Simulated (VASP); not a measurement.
# Run report: ZrSe2, optical-spectrum calculation (part 2 of 3)

The same run, continued: ZrSe2 (3 atoms in the cell); Kohn-Sham DFT of a periodic cell, PBE, VASP PAW PBE potentials, recommended, no spin polarisation (VASP 6.6.1); cutoff 520 eV, 9×9×5 k-mesh, Gaussian smearing of 0.03 eV. The structure derives from an entry of the Crystallography Open Database.

Geometry of the input (Å; fractional positions):
```
3.7385  0.0000  -0.0000
-1.8693  3.2377  0.0000
0.0000  -0.0000  6.0322
Zr 0.0000  0.0000  0.0000
Se 0.3333  0.6667  0.2650
Se 0.6667  0.3333  0.7350
```

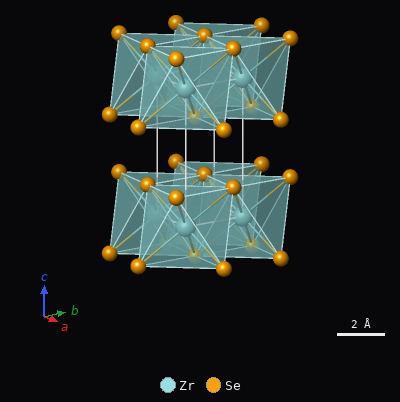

*The input geometry (polyhedral view of the cell of the calculation, seen slightly off an axis; polyhedra are completed across the faces of the cell). An atom can appear more than once, as a periodic image.*

## Parts of OUTCAR, continued
```
 -----------------------------------------------------------------------------
  energy-cutoff  :      520.00
  volume of cell :       73.01
      direct lattice vectors                 reciprocal lattice vectors
     3.738542189  0.000000000  0.000000000     0.267483941  0.154431926  0.000000000
    -1.869271094  3.237672509  0.000000000     0.000000000  0.308863851  0.000000000
     0.000000000  0.000000000  6.032189402     0.000000000  0.000000000  0.165777288

 POSITION                                       TOTAL-FORCE (eV/Angst)
 -----------------------------------------------------------------------------------
      0.00000      0.00000      0.00000        -0.000000      0.000000     -0.000000
     -0.00000      2.15845      1.59853         0.000000      0.000000     -0.015188
      1.86927      1.07922      4.43366        -0.000000      0.000000      0.015188
 -----------------------------------------------------------------------------------
    total drift:                               -0.000000      0.000000      0.000000

  FREE ENERGIE OF THE ION-ELECTRON SYSTEM (eV)
  ---------------------------------------------------
  free  energy   TOTEN  =       -19.5264854914 eV

  energy  without entropy=      -19.5263911063  energy(sigma->0) =      -19.52643830

 electrical conductivity sigma (Mega S m-1) (frequency dependency in vasprun.xml)
  --------------------------------------------------------------------------------------
       0.000       0.000      -0.000
       0.000       0.000       0.000
       0.000       0.000       0.000

  frequency dependent IMAGINARY DIELECTRIC FUNCTION (independent particle, no local field effects) density-density
     E(ev)      X         Y         Z        XY        YZ        ZX
  --------------------------------------------------------------------------------------------------------------
     0.00000     0.00000     0.00000     0.00000     0.00000     0.00000     0.00000
     1.04354    13.12069    13.12069     6.87498    -0.00000     0.00000    -0.00000
     2.08708    13.60893    13.60893     5.35753     0.00000    -0.00000    -0.00000
     3.13063     6.30131     6.30131     6.13968    -0.00000    -0.00000     0.00000
     4.17417     9.53084     9.53084    10.10714    -0.00000     0.00000     0.00000
     5.21771    12.03280    12.03280    10.31833     0.00000     0.00000    -0.00000
     6.26125     5.98047     5.98047     6.70821     0.00000     0.00000     0.00000
     7.30479     4.14369     4.14369     6.99856     0.00000    -0.00000    -0.00000
     8.34834     3.75827     3.75827     5.59506    -0.00000     0.00000     0.00000
     9.39188     3.48750     3.48750     3.14991    -0.00000     0.00000     0.00000
    10.43542     2.56421     2.56421     2.45546    -0.00000    -0.00000     0.00000
    11.47896     2.69344     2.69344     2.05777    -0.00000     0.00000     0.00000
    12.52250     2.04596     2.04596     1.99908     0.00000     0.00000     0.00000
    13.56605     1.51472     1.51472     1.68984     0.00000     0.00000     0.00000
    14.60959     1.42620     1.42620     0.98217     0.00000    -0.00000     0.00000
    15.65313     0.69596     0.69596     0.57123    -0.00000    -0.00000     0.00000
    16.69667     0.46771     0.46771     0.52953     0.00000    -0.00000     0.00000
    17.74021     0.33603     0.33603     0.42118     0.00000     0.00000     0.00000
    18.78376     0.26694     0.26694     0.28365    -0.00000    -0.00000    -0.00000
    19.82730     0.24220     0.24220     0.24443     0.00000     0.00000    -0.00000
    20.87084     0.19167     0.19167     0.18990     0.00000     0.00000    -0.00000
    21.91438     0.18425     0.18425     0.13012     0.00000    -0.00000     0.00000
    22.95792     0.11987     0.11987     0.13905     0.00000    -0.00000    -0.00000
    24.00147     0.12347     0.12347     0.14828    -0.00000    -0.00000     0.00000
    25.04501     0.10075     0.10075     0.10917    -0.00000     0.00000    -0.00000
    26.08855     0.10276     0.10276     0.11233     0.00000    -0.00000     0.00000
    27.13209     0.10686     0.10686     0.12331    -0.00000    -0.00000     0.00000
    28.17563     0.51016     0.51016     0.75519     0.00000    -0.00000    -0.00000
    29.21918     0.64875     0.64875     0.65211    -0.00000    -0.00000    -0.00000
    30.26272     1.60998     1.60998     1.04787    -0.00000     0.00000    -0.00000
    31.30626     0.69164     0.69164     0.82742    -0.00000     0.00000     0.00000
    32.34980     0.49353     0.49353     0.64149    -0.00000     0.00000    -0.00000
    33.39334     0.12649     0.12649     0.17758    -0.00000     0.00000     0.00000
    34.43689     0.17149     0.17149     0.24189    -0.00000     0.00000     0.00000
    35.48043     0.10089     0.10089     0.09949     0.00000    -0.00000    -0.00000
    36.52397     0.13064     0.13064     0.10910     0.00000    -0.00000     0.00000
    37.56751     0.10511     0.10511     0.08783     0.00000    -0.00000    -0.00000
    38.61105     0.07746     0.07746     0.08904    -0.00000    -0.00000    -0.00000
    39.65460     0.06329     0.06329     0.07472    -0.00000     0.00000    -0.00000
    40.69814     0.03686     0.03686     0.03542    -0.00000     0.00000    -0.00000
    41.74168     0.02653     0.02653     0.02357     0.00000    -0.00000    -0.00000
    42.78522     0.02825     0.02825     0.03561     0.00000     0.00000    -0.00000
    43.82876     0.02841     0.02841     0.02388    -0.00000     0.00000    -0.00000
    44.87231     0.02560     0.02560     0.01807    -0.00000     0.00000     0.00000
    45.91585     0.02987     0.02987     0.02334    -0.00000    -0.00000     0.00000
    46.95939     0.02802     0.02802     0.02806    -0.00000    -0.00000     0.00000
    48.00293     0.01596     0.01596     0.02311     0.00000    -0.00000    -0.00000
    49.04647     0.01334     0.01334     0.01820    -0.00000     0.00000     0.00000
    50.09002     0.01364     0.01364     0.01384     0.00000     0.00000    -0.00000
    51.13356     0.01119     0.01119     0.00846    -0.00000     0.00000    -0.00000
    52.17710     0.00866     0.00866     0.00713     0.00000     0.00000     0.00000
    53.22064     0.01191     0.01191     0.01186     0.00000    -0.00000     0.00000
    54.26418     0.00858     0.00858     0.01047    -0.00000    -0.00000    -0.00000
    55.30772     0.00888     0.00888     0.01127    -0.00000     0.00000     0.00000
    56.35127     0.01041     0.01041     0.01105     0.00000    -0.00000     0.00000
    57.39481     0.00714     0.00714     0.00540     0.00000     0.00000     0.00000
    58.43835     0.00853     0.00853     0.00920    -0.00000    -0.00000    -0.00000
    59.48189     0.00904     0.00904     0.00779    -0.00000     0.00000    -0.00000
    60.52543     0.00521     0.00521     0.00415    -0.00000    -0.00000    -0.00000
    61.56898     0.00459     0.00459     0.00398     0.00000     0.00000    -0.00000
    62.61252     0.00503     0.00503     0.00447     0.00000    -0.00000    -0.00000
    63.65606     0.00332     0.00332     0.00375     0.00000    -0.00000     0.00000
    64.69960     0.00173     0.00173     0.00138    -0.00000     0.00000     0.00000
    65.74314     0.00098     0.00098     0.00117    -0.00000    -0.00000     0.00000
    66.78669     0.00105     0.00105     0.00132    -0.00000     0.00000     0.00000
    67.83023     0.00111     0.00111     0.00076    -0.00000     0.00000     0.00000
    68.87377     0.00098     0.00098     0.00089     0.00000    -0.00000    -0.00000
    69.91731     0.00090     0.00090     0.00108    -0.00000     0.00000    -0.00000
    70.96085     0.00145     0.00145     0.00079    -0.00000     0.00000     0.00000
    72.00440     0.00109     0.00109     0.00156    -0.00000     0.00000    -0.00000
    73.04794     0.00091     0.00091     0.00094    -0.00000     0.00000    -0.00000
    74.09148     0.00110     0.00110     0.00080     0.00000    -0.00000    -0.00000
    75.13502     0.00086     0.00086     0.00076    -0.00000     0.00000    -0.00000
    76.17856     0.00080     0.00080     0.00084     0.00000     0.00000     0.00000
    77.22211     0.00103     0.00103     0.00105     0.00000     0.00000     0.00000
    78.26565     0.00095     0.00095     0.00074     0.00000    -0.00000     0.00000
    79.30919     0.00083     0.00083     0.00087    -0.00000    -0.00000     0.00000
    80.35273     0.00085     0.00085     0.00101     0.00000    -0.00000    -0.00000
    81.39627     0.00077     0.00077     0.00095    -0.00000     0.00000     0.00000
    82.43982     0.00079     0.00079     0.00124     0.00000     0.00000     0.00000
    83.48336     0.00074     0.00074     0.00081    -0.00000    -0.00000     0.00000
    84.52690     0.00078     0.00078     0.00059    -0.00000    -0.00000     0.00000
    85.57044     0.00043     0.00043     0.00050    -0.00000    -0.00000     0.00000
    86.61398     0.00018     0.00018     0.00018    -0.00000     0.00000     0.00000
    87.65753     0.00015     0.00015     0.00015    -0.00000     0.00000    -0.00000
    88.70107     0.00014     0.00014     0.00014    -0.00000     0.00000    -0.00000
    89.74461     0.00014     0.00014     0.00013    -0.00000     0.00000    -0.00000
    90.78815     0.00013     0.00013     0.00013    -0.00000     0.00000    -0.00000
    91.83169     0.00012     0.00012     0.00012    -0.00000     0.00000    -0.00000
    92.87524     0.00012     0.00012     0.00012    -0.00000     0.00000    -0.00000
    93.91878     0.00011     0.00011     0.00011    -0.00000     0.00000    -0.00000
    94.96232     0.00011     0.00011     0.00011    -0.00000     0.00000    -0.00000
    96.00586     0.00011     0.00011     0.00011    -0.00000     0.00000    -0.00000
    97.04940     0.00010     0.00010     0.00010    -0.00000     0.00000    -0.00000
    98.09295     0.00010     0.00010     0.00010    -0.00000     0.00000    -0.00000
    99.13649     0.00010     0.00010     0.00010    -0.00000     0.00000    -0.00000
   100.18003     0.00009     0.00009     0.00009    -0.00000     0.00000    -0.00000
   101.22357     0.00009     0.00009     0.00009    -0.00000     0.00000    -0.00000
   102.26711     0.00009     0.00009     0.00009    -0.00000     0.00000    -0.00000
   103.31066     0.00008     0.00008     0.00008    -0.00000     0.00000    -0.00000

  frequency dependent      REAL DIELECTRIC FUNCTION (independent particle, no local field effects) density-density
     E(ev)        X           Y           Z          XY          YZ          ZX
  --------------------------------------------------------------------------------------------------------------
     0.00000    21.25801    21.25801    13.34044    -0.00000    -0.00000    -0.00000
     1.04354    33.99570    33.99570    19.32711    -0.00000    -0.00000    -0.00000
     2.08708    -8.92204    -8.92204     3.55017     0.00000     0.00000     0.00000
     3.13063     2.78244     2.78244     6.25323     0.00000    -0.00000    -0.00000
     4.17417     6.41183     6.41183    10.01594     0.00000     0.00000    -0.00000
     5.21771     0.82900     0.82900     3.17508     0.00000     0.00000     0.00000
     6.26125    -1.71991    -1.71991     0.59705    -0.00000    -0.00000    -0.00000
     7.30479    -0.79877    -0.79877    -0.69631    -0.00000     0.00000    -0.00000
     8.34834     0.26325     0.26325    -1.57592    -0.00000    -0.00000    -0.00000
     9.39188    -1.08760    -1.08760    -1.84917    -0.00000    -0.00000    -0.00000
    10.43542    -0.71048    -0.71048    -0.66470     0.00000    -0.00000     0.00000
    11.47896    -0.35120    -0.35120    -0.35209     0.00000     0.00000     0.00000
    12.52250    -1.14965    -1.14965    -0.38536     0.00000    -0.00000     0.00000
    13.56605    -0.96886    -0.96886    -1.37003     0.00000    -0.00000     0.00000
    14.60959    -0.88474    -0.88474    -1.01261     0.00000     0.00000    -0.00000
    15.65313    -0.67399    -0.67399    -0.61429     0.00000    -0.00000    -0.00000
    16.69667    -0.47382    -0.47382    -0.38621    -0.00000     0.00000    -0.00000
    17.74021    -0.16955    -0.16955    -0.13013     0.00000     0.00000     0.00000
    18.78376     0.05431     0.05431    -0.02418    -0.00000    -0.00000    -0.00000
    19.82730     0.17792     0.17792     0.13549     0.00000    -0.00000    -0.00000
    20.87084     0.27453     0.27453     0.29000    -0.00000    -0.00000     0.00000
    21.91438     0.35725     0.35725     0.37675     0.00000    -0.00000     0.00000
    22.95792     0.47247     0.47247     0.53794     0.00000    -0.00000    -0.00000
    24.00147     0.57170     0.57170     0.59510     0.00000    -0.00000    -0.00000
    25.04501     0.69102     0.69102     0.70665     0.00000     0.00000    -0.00000
    26.08855     0.81324     0.81324     0.83507     0.00000     0.00000     0.00000
    27.13209     1.02427     1.02427     1.08267     0.00000     0.00000    -0.00000
    28.17563     1.41247     1.41247     1.50683     0.00000    -0.00000    -0.00000
    29.21918     1.08934     1.08934     0.64689     0.00000     0.00000     0.00000
    30.26272     0.39912     0.39912     0.61471    -0.00000     0.00000    -0.00000
    31.30626     0.53748     0.53748     0.88066    -0.00000     0.00000     0.00000
    32.34980     0.11872     0.11872     0.13623     0.00000     0.00000    -0.00000
    33.39334     0.28777     0.28777     0.30971     0.00000    -0.00000     0.00000
    34.43689     0.45866     0.45866     0.41786    -0.00000    -0.00000    -0.00000
    35.48043     0.49988     0.49988     0.46281     0.00000    -0.00000     0.00000
    36.52397     0.55301     0.55301     0.55181     0.00000    -0.00000    -0.00000
    37.56751     0.57984     0.57984     0.57578     0.00000    -0.00000    -0.00000
    38.61105     0.59906     0.59906     0.59462     0.00000    -0.00000    -0.00000
    39.65460     0.61756     0.61756     0.62526    -0.00000    -0.00000    -0.00000
    40.69814     0.64371     0.64371     0.64577     0.00000    -0.00000    -0.00000
    41.74168     0.66711     0.66711     0.66857     0.00000    -0.00000     0.00000
    42.78522     0.69920     0.69920     0.70231     0.00000    -0.00000     0.00000
    43.82876     0.72749     0.72749     0.71851     0.00000    -0.00000     0.00000
    44.87231     0.72753     0.72753     0.73254     0.00000    -0.00000     0.00000
    45.91585     0.74979     0.74979     0.75129     0.00000    -0.00000     0.00000
    46.95939     0.76156     0.76156     0.77245     0.00000    -0.00000     0.00000
    48.00293     0.76848     0.76848     0.77167     0.00000    -0.00000     0.00000
    49.04647     0.78450     0.78450     0.78285     0.00000    -0.00000     0.00000
    50.09002     0.79355     0.79355     0.79280     0.00000    -0.00000     0.00000
    51.13356     0.80415     0.80415     0.80522     0.00000    -0.00000     0.00000
    52.17710     0.81352     0.81352     0.81486     0.00000    -0.00000     0.00000
    53.22064     0.82604     0.82604     0.83009     0.00000    -0.00000     0.00000
    54.26418     0.83236     0.83236     0.83311     0.00000    -0.00000     0.00000
    55.30772     0.83691     0.83691     0.83842     0.00000    -0.00000     0.00000
    56.35127     0.84508     0.84508     0.84422     0.00000    -0.00000     0.00000
    57.39481     0.85037     0.85037     0.85093     0.00000    -0.00000    -0.00000
    58.43835     0.85870     0.85870     0.85860     0.00000    -0.00000    -0.00000
    59.48189     0.86210     0.86210     0.86158     0.00000    -0.00000     0.00000
    60.52543     0.86667     0.86667     0.86758     0.00000    -0.00000     0.00000
    61.56898     0.87155     0.87155     0.87349     0.00000    -0.00000     0.00000
    62.61252     0.87555     0.87555     0.87677     0.00000    -0.00000     0.00000
    63.65606     0.87885     0.87885     0.88001     0.00000    -0.00000     0.00000
    64.69960     0.88390     0.88390     0.88492     0.00000    -0.00000     0.00000
    65.74314     0.88918     0.88918     0.89012     0.00000    -0.00000     0.00000
    66.78669     0.89323     0.89323     0.89421     0.00000    -0.00000     0.00000
    67.83023     0.89755     0.89755     0.89810     0.00000    -0.00000     0.00000
    68.87377     0.90117     0.90117     0.90172     0.00000    -0.00000     0.00000
    69.91731     0.90470     0.90470     0.90516     0.00000    -0.00000     0.00000
    70.96085     0.90740     0.90740     0.90874     0.00000    -0.00000     0.00000
    72.00440     0.91054     0.91054     0.91141     0.00000    -0.00000     0.00000
    73.04794     0.91338     0.91338     0.91406     0.00000    -0.00000     0.00000
    74.09148     0.91601     0.91601     0.91650     0.00000    -0.00000     0.00000
    75.13502     0.91842     0.91842     0.91931     0.00000    -0.00000     0.00000
    76.17856     0.92100     0.92100     0.92169     0.00000    -0.00000     0.00000
    77.22211     0.92309     0.92309     0.92367     0.00000    -0.00000     0.00000
    78.26565     0.92543     0.92543     0.92621     0.00000    -0.00000     0.00000
    79.30919     0.92762     0.92762     0.92815     0.00000    -0.00000     0.00000
    80.35273     0.92955     0.92955     0.93018     0.00000    -0.00000     0.00000
    81.39627     0.93138     0.93138     0.93187     0.00000    -0.00000     0.00000
    82.43982     0.93331     0.93331     0.93419     0.00000    -0.00000     0.00000
    83.48336     0.93492     0.93492     0.93521     0.00000    -0.00000     0.00000
    84.52690     0.93650     0.93650     0.93679     0.00000    -0.00000     0.00000
    85.57044     0.93795     0.93795     0.93847     0.00000    -0.00000     0.00000
    86.61398     0.93962     0.93962     0.94008     0.00000    -0.00000     0.00000
    87.65753     0.94128     0.94128     0.94173     0.00000    -0.00000     0.00000
    88.70107     0.94280     0.94280     0.94325     0.00000    -0.00000     0.00000
    89.74461     0.94425     0.94425     0.94468     0.00000    -0.00000     0.00000
    90.78815     0.94562     0.94562     0.94605     0.00000    -0.00000     0.00000
    91.83169     0.94694     0.94694     0.94736     0.00000    -0.00000     0.00000
    92.87524     0.94821     0.94821     0.94862     0.00000    -0.00000     0.00000
    93.91878     0.94943     0.94943     0.94983     0.00000    -0.00000     0.00000
    94.96232     0.95061     0.95061     0.95099     0.00000    -0.00000     0.00000
    96.00586     0.95174     0.95174     0.95212     0.00000    -0.00000     0.00000
    97.04940     0.95283     0.95283     0.95320     0.00000    -0.00000     0.00000
    98.09295     0.95388     0.95388     0.95425     0.00000    -0.00000     0.00000
    99.13649     0.95490     0.95490     0.95525     0.00000    -0.00000     0.00000
   100.18003     0.95588     0.95588     0.95623     0.00000    -0.00000     0.00000
   101.22357     0.95683     0.95683     0.95717     0.00000    -0.00000     0.00000
   102.26711     0.95775     0.95775     0.95808     0.00000    -0.00000     0.00000
   103.31066     0.95864     0.95864     0.95896     0.00000    -0.00000     0.00000
```

The VASP run behind this (3 atoms in its input) needed 61 s (wall time) on 2 MPI ranks of Intel Xeon Platinum 8488C (Sapphire Rapids). Launch command: `mpirun -np 2 vasp_std > vasp.out`. The host was shared with other jobs, which can slow a run.
